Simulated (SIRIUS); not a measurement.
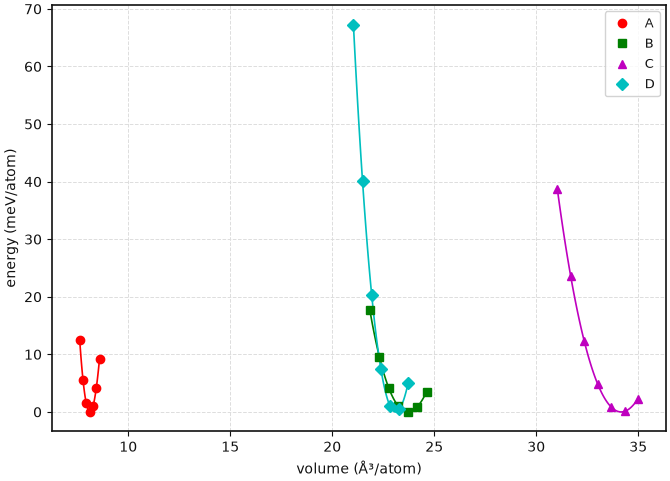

Plotted: energy against volume, with one curve for each element, for Be, Hf, Mg and Y (all in space group P6_3/mmc (No. 194)). The labels are replaced by letters.

How it was computed, with SIRIUS 7.12.0: all-electron LAPW DFT, no spin polarisation; energies at scaled volumes of the given cell, shape and fractions fixed, counted from the fit's minimum, third-order Birch-Murnaghan fit. Level: RPBE.

occupations Fermi–Dirac; smearing width 0.05 eV; potentials all electron FP LAPW.

Q: Which letter stands for which compound?

A: A: Be; B: Mg; C: Y; D: Hf.

Limits of the calculation: the atomic fractions, and in a volume scan the shape, are frozen while scaling, which makes layered, chain and framework solids too stiff.

Cost: 4 timed runs behind this (RPBE equation of state; inputs of 2 atoms) needed 2.2 to 7.4 min of wall time each, on one thread of Arm Neoverse V1 or Arm Neoverse V2. The hosts were shared with other jobs.
